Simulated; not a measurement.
Ge16H2Se: geometry relaxation (part 1 of 6)

Ge16H2Se (slab, 19 atoms in the cell), computed with DFT PBE+D3(BJ), scalar-relativistic, plane waves, PAW, no spin polarisation.

The structure derives from an entry of the Crystallography Open Database. The input holds or restrains some coordinates. Forces given for the steps count only the free coordinates. It belongs to a series of runs on one base structure; here: 1 H2Se a cell, upright, over a top Ge site.

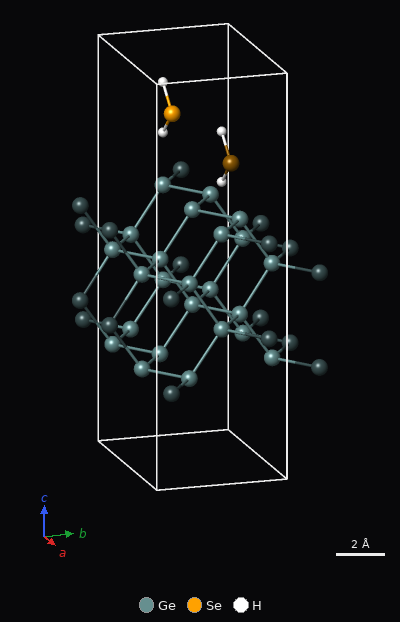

*The starting structure (ball-and-stick view of the cell of the calculation, with the vacuum cut short, seen slightly off an axis; neighbours outside the cell are drawn fainter). An atom can appear more than once, as a periodic image.*

Summary

- outcome: converged under the restraints of the input
- electrons treated: 242
- free energy: −74219.2881 eV
- work function, top face: 4.80 eV
- work function, bottom face: 4.72 eV
- Fermi energy: −0.553 eV
- gap on the k-point mesh: none (metallic)
- final volume: 1204.92 Å³
- work function (upper face): 4.80 eV
- largest force (length of the vector) at the end, held atoms and coordinates included: 0.350 eV/Å
- hardware: 4 threads of Arm Neoverse V2, 24 GiB of memory available, shared host
- wall time: 40 min (CPU time 2.6 h)
- peak memory: 3.8 GiB

The program warns: the exchange-correlation potential is rough where the density is thin.

Input
```yaml
crystal:
  lattice:
    - [8.0601468099, 0.0, 0.0]
    - [0.0, 5.6993844666, 0.0]
    - [0.0, 0.0, 26.2293101074]
  atoms:
    - { symbol: Ge, position: [0.25, 0.0, 0.3050023035] }
    - { symbol: Ge, position: [0.75, 0.0, 0.3050023035] }
    - { symbol: Ge, position: [0.5, 0.25, 0.3050023035] }
    - { symbol: Ge, position: [0.0, 0.25, 0.3050023035] }
    - { symbol: Ge, position: [0.5, 0.5, 0.3818261579] }
    - { symbol: Ge, position: [0.0, 0.5, 0.3818261579] }
    - { symbol: Ge, position: [0.75, 0.75, 0.3818261579] }
    - { symbol: Ge, position: [0.25, 0.75, 0.3818261579] }
    - { symbol: Ge, position: [0.75, -0.0021244953, 0.4613391542] }
    - { symbol: Ge, position: [0.25, -0.0021244953, 0.4613391542] }
    - { symbol: Ge, position: [0.0, 0.2521244953, 0.4613391542] }
    - { symbol: Ge, position: [0.5, 0.2521244953, 0.4613391542] }
    - { symbol: Ge, position: [0.0, 0.4985261271, 0.5386986003] }
    - { symbol: Ge, position: [0.5, 0.4985261271, 0.5386986003] }
    - { symbol: Ge, position: [0.25, 0.7514738729, 0.5386986003] }
    - { symbol: Ge, position: [0.75, 0.7514738729, 0.5386986003] }
    - { symbol: Se, position: [0.1338759094, 0.5091031752, 0.6668796308] }
    - { symbol: H, position: [0.0, 0.4985261271, 0.7085162578] }
    - { symbol: H, position: [0.0, 0.4985261271, 0.6252430039] }
basis:
  ecutwfc: 420
kpoints:
  mp_grid: { grid: [3, 4, 1] }
hamiltonian:
  xc: pbe
  dispersion: d3bj
scf:
  occupations: { method: gaussian, width: 0.1 }
output:
  forces: true
  eigenvalues: true
  write_density: true
  write_potential: true
  elf: true
  volumetric_format: npy
relax:
  adjacent_minimum: "off"
  f_tol: 0.04
  max_steps: 100
  constraints: [{ sites: [0, 1, 2, 3, 4, 5, 6, 7] }]
efield:
  axis: 3
  dipole_correction: true
  ramp_width: 0.04
```

Launched with:
```bash
dft run input.yaml --threads 4 --pin off --max-ram 10240MiB --backend cpu --events-out ev --progress --plain --runs-dir out
```

Log
```
Engine: dft, aarch64-unknown-linux-gnu
Pseudopotentials: kind: paw
Pseudopotential: Ge, paw, valence charge 14, recommended cutoff 420 eV (normal), Ge.paw
Pseudopotential: Se, paw, valence charge 16, recommended cutoff 420 eV (normal), Se.paw
Pseudopotential: H, paw, valence charge 1, recommended cutoff 420 eV (normal), H.paw
Functional definition: PBE
  parameter kappa = 0.804
  parameter beta = 0.06672455060314922
  exchange = pbe_x(kappa = kappa, mu = beta*pi^2/3)
  correlation = pbe_c(beta = beta)
Crystal: 19 atoms, lattice volume = 1204.919 Å³
Basis set: ecut = 420 eV, 23615 PW (Γ), exchange–correlation on 108×80×360 points (8 copies of the dense FFT grid, shifted against one another)
Bands: 146, of which v1, the nominal top of the filled ones, is band 121 counted from 1 (120 counted from 0)
Symmetry: 1 space group operations
Space group: P1 (ITA 1), of the structure as read, at distance tolerance 1.1e-4 Å
k-points: 7 of 12 (time reversal used)
Non-local potential: Ge, projectors of the file, l = 0: 2, l = 1: 2, l = 2: 3, l = 3: 1
Non-local potential: Se, projectors of the file, l = 0: 2, l = 1: 2, l = 2: 3, l = 3: 1
Non-local potential: H, projectors of the file, l = 0: 2, l = 1: 1
PAW form: soft (Blöchl's): semilocal exchange-correlation on the pseudo side does not see the compensation charge
PAW one-centre angular grid: Ge, 590 points (default); XC on 64 Gauss nodes
PAW one-centre angular grid: Se, 590 points (default); XC on 64 Gauss nodes
PAW one-centre angular grid: H, 110 points (default); XC on 64 Gauss nodes
Initial density: superposition of atomic densities (neutral atoms: chi_scale 0, normalization atom), corrected by the library's trained network
Initial wavefunctions: pseudopotential atomic-orbital guess
Functional: x = pbe(κ = 0.804, μ = 0.2195149727645171), c = pbe(β = 0.06672455060314922)
SCF iter   1: F=—  HF=-74217.491938 eV  |F-HF|=—  |Δ(HF+E_count)|=         —  Δρ=1.97e-3  dr2=9.54e-2  ethr=1.77e-3  p=0.017 e·Å  D=2.56e-3 V/Å  ΔV_dip=-0.07 eV  dr2_dipole=6.96e-3  V_vac-E_F(+/−)=4.53/4.60 eV  ⟨swp⟩=5.7  Hψ=3684  notcnv=0  defer=41
efield: sawtooth ramp at fractional position 0.9868 (placed from the atoms, in the widest stretch of the axis that holds none; the zero of the levels goes with the place), width 0.0400; the density the first Hamiltonian is built on has a dipole p = 0.017 e·Å; the dipole correction subtracts the counter field D = 2.56e-3 V/Å, which shifts the + side's vacuum level by -0.07 eV against the − side's; the planar-averaged density in the ramp window peaks in size at 2.2e-5 e/Å³
preconditioner: auto → LDOS  [insulator: Δε(μ)=0.111 eV  Ē_g=21.444 eV  σ=0.100 eV  W_gap=0.52  n_scr=182 (ndim 8)  ℏωp=16.3 eV  f_vac=0.606  D(μ)=6.46/eV (n_scr^D=18)  ε∞_Penn≈1.6  β→1.0]
SCF iter   2: F=—  HF=-74217.487964 eV  |F-HF|=—  |Δ(HF+E_count)|=   3.97e-3  Δρ=1.15e-3  dr2=7.32e-2  ethr=3.94e-5  p=0.019 e·Å  D=2.89e-3 V/Å  ΔV_dip=-0.08 eV  dr2_dipole=1.49e-2  V_vac-E_F(+/−)=4.50/4.57 eV  ⟨swp⟩=2.0  Hψ=1761  notcnv=0  defer=99
SCF iter   3: F=—  HF=-74217.479108 eV  |F-HF|=—  |Δ(HF+E_count)|=   8.86e-3  Δρ=3.03e-4  dr2=4.76e-3  ethr=3.03e-5  p=0.020 e·Å  D=2.94e-3 V/Å  ΔV_dip=-0.08 eV  dr2_dipole=9.71e-4  V_vac-E_F(+/−)=4.50/4.58 eV  ⟨swp⟩=3.0  Hψ=1902  notcnv=0  defer=99
SCF iter   4: F=—  HF=-74217.479464 eV  |F-HF|=—  |Δ(HF+E_count)|=   3.57e-4  Δρ=9.39e-5  dr2=1.96e-4  ethr=1.97e-6  p=0.020 e·Å  D=2.97e-3 V/Å  ΔV_dip=-0.08 eV  dr2_dipole=1.92e-7  V_vac-E_F(+/−)=4.49/4.57 eV  ⟨swp⟩=2.0  Hψ=1144  notcnv=0  defer=85
SCF iter   5: F=—  HF=-74217.479521 eV  |F-HF|=—  |Δ(HF+E_count)|=   5.70e-5  Δρ=3.72e-5  dr2=4.34e-5  ethr=8.09e-8  p=0.021 e·Å  D=3.11e-3 V/Å  ΔV_dip=-0.08 eV  dr2_dipole=1.25e-6  V_vac-E_F(+/−)=4.49/4.57 eV  ⟨swp⟩=2.0  Hψ=1778  notcnv=0  defer=69
SCF iter   6: F=-74217.479519 eV  HF=-74217.479520 eV  |F-HF|=1.67e-7  |Δ(HF+E_count)|=   1.60e-6  Δρ=1.23e-5  dr2=3.57e-6  ethr=1.65e-8  p=0.020 e·Å  D=3.00e-3 V/Å  ΔV_dip=-0.08 eV  dr2_dipole=5.71e-12  V_vac-E_F(+/−)=4.49/4.57 eV  ⟨swp⟩=20.6  Hψ=10250  notcnv=0
SCF 1 converged in 6 iterations: F = -74217.479519 eV  dr2 = 3.57e-6
  greatest PAW one-centre occupation: 1.000 electrons in one spin orbital (limit 2), on the Se atom at site 16 (counted from 0), in its partial waves of l = 2
relax step   1: F+E_penalty+E_count = -74217.47951935 eV  Δ(F+E_penalty+E_count) = +0.000e0 eV  max|allowed force component| = 1.033e0 eV/Å  Δτ_max = 0.0000 Å  (6 SCF iters, dr2 threshold 4.00e-5 eV, accepted)
Initial density: handed on by an earlier stage of this run
Initial wavefunctions: those handed on with the density
iter 1 solved again at ethr=5.55e-5 eV; its pass at ethr=3.10e-3 eV (dr2=1.34e-1 eV) is discarded
SCF iter   1: F=—  HF=-74217.571898 eV  |F-HF|=—  |Δ(HF+E_count)|=         —  Δρ=4.05e-3  dr2=1.38e-1  ethr=5.55e-5  p=0.020 e·Å  D=3.00e-3 V/Å  ΔV_dip=-0.08 eV  dr2_dipole=2.25e-3  V_vac-E_F(+/−)=4.49/4.57 eV  ⟨swp⟩=2.0  Hψ=3016  notcnv=0  defer=95
efield: sawtooth ramp at fractional position 0.9868 (handed on by an earlier solve), width 0.0400; the density the first Hamiltonian is built on has a dipole p = 0.020 e·Å; the dipole correction subtracts the counter field D = 3.00e-3 V/Å, which shifts the + side's vacuum level by -0.08 eV against the − side's; the planar-averaged density in the ramp window peaks in size at 8.5e-6 e/Å³
preconditioner: auto → LDOS  [insulator: Δε(μ)=0.111 eV  Ē_g=21.467 eV  σ=0.100 eV  W_gap=0.53  n_scr=182 (ndim 8)  ℏωp=16.3 eV  f_vac=0.604  D(μ)=6.76/eV (n_scr^D=18)  ε∞_Penn≈1.6  β→1.0]
SCF iter   2: F=—  HF=-74217.573313 eV  |F-HF|=—  |Δ(HF+E_count)|=   1.42e-3  Δρ=1.68e-3  dr2=7.52e-2  ethr=5.55e-5  p=-0.021 e·Å  D=-3.21e-3 V/Å  ΔV_dip=0.08 eV  dr2_dipole=5.89e-4  V_vac-E_F(+/−)=4.66/4.57 eV  ⟨swp⟩=3.0  Hψ=1916  notcnv=0  defer=95
SCF iter   3: F=—  HF=-74217.554209 eV  |F-HF|=—  |Δ(HF+E_count)|=   1.91e-2  Δρ=6.07e-4  dr2=9.43e-3  ethr=3.11e-5  p=0.027 e·Å  D=4.12e-3 V/Å  ΔV_dip=-0.11 eV  dr2_dipole=2.45e-5  V_vac-E_F(+/−)=4.46/4.57 eV  ⟨swp⟩=3.0  Hψ=2092  notcnv=0  defer=101
SCF iter   4: F=—  HF=-74217.552076 eV  |F-HF|=—  |Δ(HF+E_count)|=   2.13e-3  Δρ=1.20e-4  dr2=2.92e-4  ethr=3.90e-6  p=0.015 e·Å  D=2.24e-3 V/Å  ΔV_dip=-0.06 eV  dr2_dipole=1.23e-6  V_vac-E_F(+/−)=4.51/4.57 eV  ⟨swp⟩=3.0  Hψ=1761  notcnv=0  defer=101
SCF iter   5: F=-74217.552009 eV  HF=-74217.552019 eV  |F-HF|=1.01e-5  |Δ(HF+E_count)|=   5.69e-5  Δρ=2.93e-5  dr2=1.83e-5  ethr=2.75e-8  p=0.014 e·Å  D=2.13e-3 V/Å  ΔV_dip=-0.06 eV  dr2_dipole=4.61e-8  V_vac-E_F(+/−)=4.51/4.57 eV  ⟨swp⟩=17.1  Hψ=8850  notcnv=0
SCF 2 converged in 5 iterations: F = -74217.552009 eV  dr2 = 1.83e-5
[... from here on the iterations of each SCF are left out, up to the last one ...]
relax step   2: F+E_penalty+E_count = -74217.55200907 eV  Δ(F+E_penalty+E_count) = -7.249e-2 eV  max|allowed force component| = 2.659e-1 eV/Å  Δτ_max = 0.1936 Å  (5 SCF iters, dr2 threshold 6.67e-5 eV, accepted)
[... from here on the SCF iterations and repeated set-up lines of each step are left out, up to the last step ...]
SCF 3 converged in 8 iterations: F = -74217.579462 eV  dr2 = 1.33e-8
relax step   3: F+E_penalty+E_count = -74217.57946163 eV  Δ(F+E_penalty+E_count) = -2.745e-2 eV  max|allowed force component| = 1.625e-1 eV/Å  Δτ_max = 0.1948 Å  (8 SCF iters, dr2 threshold 4.42e-6 eV, accepted)
SCF 4 converged in 7 iterations: F = -74217.646282 eV  dr2 = 5.63e-7
relax step   4: F+E_penalty+E_count = -74217.64628250 eV  Δ(F+E_penalty+E_count) = -6.682e-2 eV  max|allowed force component| = 2.770e-1 eV/Å  Δτ_max = 0.1937 Å  (7 SCF iters, dr2 threshold 1.75e-6 eV, accepted)
SCF 5 converged in 6 iterations: F = -74217.714486 eV  dr2 = 4.75e-6
relax step   5: F+E_penalty+E_count = -74217.71448621 eV  Δ(F+E_penalty+E_count) = -6.820e-2 eV  max|allowed force component| = 2.249e-1 eV/Å  Δτ_max = 0.1994 Å  (6 SCF iters, dr2 threshold 2.87e-5 eV, accepted)
SCF 6 converged in 6 iterations: F = -74217.767927 eV  dr2 = 1.27e-5
relax step   6: F+E_penalty+E_count = -74217.76792688 eV  Δ(F+E_penalty+E_count) = -5.344e-2 eV  max|allowed force component| = 1.803e-1 eV/Å  Δτ_max = 0.1949 Å  (6 SCF iters, dr2 threshold 3.33e-5 eV, accepted)
SCF 7 converged in 6 iterations: F = -74217.796448 eV  dr2 = 8.19e-6
relax step   7: F+E_penalty+E_count = -74217.79644789 eV  Δ(F+E_penalty+E_count) = -2.852e-2 eV  max|allowed force component| = 1.980e-1 eV/Å  Δτ_max = 0.1950 Å  (6 SCF iters, dr2 threshold 2.09e-5 eV, accepted)
SCF 8 converged in 6 iterations: F = -74217.817372 eV  dr2 = 3.98e-6
relax step   8: F+E_penalty+E_count = -74217.81737188 eV  Δ(F+E_penalty+E_count) = -2.092e-2 eV  max|allowed force component| = 1.963e-1 eV/Å  Δτ_max = 0.1767 Å  (6 SCF iters, dr2 threshold 2.52e-5 eV, accepted)
SCF 9 converged in 5 iterations: F = -74217.829245 eV  dr2 = 2.61e-5
relax step   9: F+E_penalty+E_count = -74217.82924537 eV  Δ(F+E_penalty+E_count) = -1.187e-2 eV  max|allowed force component| = 7.296e-2 eV/Å  Δτ_max = 0.1908 Å  (5 SCF iters, dr2 threshold 3.79e-5 eV, accepted)
SCF 10 converged in 9 iterations: F = -74217.840442 eV  dr2 = 9.57e-10
relax step  10: F+E_penalty+E_count = -74217.84044247 eV  Δ(F+E_penalty+E_count) = -1.120e-2 eV  max|allowed force component| = 1.155e-1 eV/Å  Δτ_max = 0.1949 Å  (9 SCF iters, accepted)
SCF 11 converged in 8 iterations: F = -74217.852950 eV  dr2 = 1.02e-8
relax step  11: F+E_penalty+E_count = -74217.85295030 eV  Δ(F+E_penalty+E_count) = -1.251e-2 eV  max|allowed force component| = 2.717e-1 eV/Å  Δτ_max = 0.1988 Å  (8 SCF iters, dr2 threshold 1.84e-6 eV, accepted)
SCF 12 converged in 5 iterations: F = -74217.870313 eV  dr2 = 1.06e-5
relax step  12: F+E_penalty+E_count = -74217.87031314 eV  Δ(F+E_penalty+E_count) = -1.736e-2 eV  max|allowed force component| = 2.928e-1 eV/Å  Δτ_max = 0.1977 Å  (5 SCF iters, dr2 threshold 7.38e-5 eV, accepted)
SCF 13 converged in 5 iterations: F = -74217.897457 eV  dr2 = 1.34e-5
relax step  13: F+E_penalty+E_count = -74217.89745722 eV  Δ(F+E_penalty+E_count) = -2.714e-2 eV  max|allowed force component| = 2.761e-1 eV/Å  Δτ_max = 0.1969 Å  (5 SCF iters, dr2 threshold 8.57e-5 eV, accepted)
SCF 14 converged in 5 iterations: F = -74217.937035 eV  dr2 = 1.79e-5
relax step  14: F+E_penalty+E_count = -74217.93703460 eV  Δ(F+E_penalty+E_count) = -3.958e-2 eV  max|allowed force component| = 2.679e-1 eV/Å  Δτ_max = 0.1994 Å  (5 SCF iters, dr2 threshold 6.78e-5 eV, accepted)
SCF 15 converged in 5 iterations: F = -74217.986102 eV  dr2 = 2.17e-5
relax step  15: F+E_penalty+E_count = -74217.98610246 eV  Δ(F+E_penalty+E_count) = -4.907e-2 eV  max|allowed force component| = 3.938e-1 eV/Å  Δτ_max = 0.1987 Å  (5 SCF iters, dr2 threshold 6.38e-5 eV, accepted)
SCF 16 converged in 5 iterations: F = -74218.043191 eV  dr2 = 2.45e-5
relax step  16: F+E_penalty+E_count = -74218.04319136 eV  Δ(F+E_penalty+E_count) = -5.709e-2 eV  max|allowed force component| = 3.820e-1 eV/Å  Δτ_max = 0.1947 Å  (5 SCF iters, dr2 threshold 1.00e-4 eV, accepted)
SCF 17 converged in 5 iterations: F = -74218.094156 eV  dr2 = 8.84e-6
relax step  17: F+E_penalty+E_count = -74218.09415633 eV  Δ(F+E_penalty+E_count) = -5.096e-2 eV  max|allowed force component| = 1.937e-1 eV/Å  Δτ_max = 0.1951 Å  (5 SCF iters, dr2 threshold 1.00e-4 eV, accepted)
SCF 18 converged in 7 iterations: F = -74218.138318 eV  dr2 = 3.41e-7
relax step  18: F+E_penalty+E_count = -74218.13831805 eV  Δ(F+E_penalty+E_count) = -4.416e-2 eV  max|allowed force component| = 1.363e-1 eV/Å  Δτ_max = 0.1951 Å  (7 SCF iters, dr2 threshold 9.65e-6 eV, accepted)
SCF 19 converged in 6 iterations: F = -74218.177401 eV  dr2 = 3.59e-6
relax step  19: F+E_penalty+E_count = -74218.17740131 eV  Δ(F+E_penalty+E_count) = -3.908e-2 eV  max|allowed force component| = 1.388e-1 eV/Å  Δτ_max = 0.1950 Å  (6 SCF iters, dr2 threshold 4.78e-6 eV, accepted)
SCF 20 converged in 7 iterations: F = -74218.216481 eV  dr2 = 2.01e-7
relax step  20: F+E_penalty+E_count = -74218.21648092 eV  Δ(F+E_penalty+E_count) = -3.908e-2 eV  max|allowed force component| = 1.342e-1 eV/Å  Δτ_max = 0.1956 Å  (7 SCF iters, dr2 threshold 9.54e-6 eV, accepted)
SCF 21 converged in 5 iterations: F = -74218.254401 eV  dr2 = 8.80e-6
relax step  21: F+E_penalty+E_count = -74218.25440059 eV  Δ(F+E_penalty+E_count) = -3.792e-2 eV  max|allowed force component| = 8.011e-2 eV/Å  Δτ_max = 0.1970 Å  (5 SCF iters, dr2 threshold 1.68e-5 eV, accepted)
SCF 22 converged in 7 iterations: F = -74218.287702 eV  dr2 = 3.94e-7
relax step  22: F+E_penalty+E_count = -74218.28770177 eV  Δ(F+E_penalty+E_count) = -3.330e-2 eV  max|allowed force component| = 1.253e-1 eV/Å  Δτ_max = 0.1960 Å  (7 SCF iters, dr2 threshold 2.29e-6 eV, accepted)
SCF 23 converged in 6 iterations: F = -74218.322486 eV  dr2 = 1.92e-6
relax step  23: F+E_penalty+E_count = -74218.32248605 eV  Δ(F+E_penalty+E_count) = -3.478e-2 eV  max|allowed force component| = 1.715e-1 eV/Å  Δτ_max = 0.1950 Å  (6 SCF iters, dr2 threshold 5.59e-6 eV, accepted)
SCF 24 converged in 5 iterations: F = -74218.368127 eV  dr2 = 5.34e-6
relax step  24: F+E_penalty+E_count = -74218.36812723 eV  Δ(F+E_penalty+E_count) = -4.564e-2 eV  max|allowed force component| = 2.451e-1 eV/Å  Δτ_max = 0.1947 Å  (5 SCF iters, dr2 threshold 2.94e-5 eV, accepted)
SCF 25 converged in 5 iterations: F = -74218.424871 eV  dr2 = 4.92e-6
relax step  25: F+E_penalty+E_count = -74218.42487083 eV  Δ(F+E_penalty+E_count) = -5.674e-2 eV  max|allowed force component| = 3.302e-1 eV/Å  Δτ_max = 0.1994 Å  (5 SCF iters, dr2 threshold 6.01e-5 eV, accepted)
SCF 26 converged in 5 iterations: F = -74218.483316 eV  dr2 = 7.01e-6
relax step  26: F+E_penalty+E_count = -74218.48331606 eV  Δ(F+E_penalty+E_count) = -5.845e-2 eV  max|allowed force component| = 3.609e-1 eV/Å  Δτ_max = 0.1988 Å  (5 SCF iters, dr2 threshold 1.00e-4 eV, accepted)
SCF 27 converged in 5 iterations: F = -74218.558682 eV  dr2 = 5.35e-5
relax step  27: F+E_penalty+E_count = -74218.55868188 eV  Δ(F+E_penalty+E_count) = -7.537e-2 eV  max|allowed force component| = 3.042e-1 eV/Å  Δτ_max = 0.1983 Å  (5 SCF iters, dr2 threshold 1.00e-4 eV, accepted)
SCF 28 converged in 6 iterations: F = -74218.636767 eV  dr2 = 1.65e-5
relax step  28: F+E_penalty+E_count = -74218.63676684 eV  Δ(F+E_penalty+E_count) = -7.808e-2 eV  max|allowed force component| = 4.526e-1 eV/Å  Δτ_max = 0.1947 Å  (6 SCF iters, dr2 threshold 6.57e-5 eV, accepted)
SCF 29 converged in 6 iterations: F = -74218.814757 eV  dr2 = 1.80e-5
```
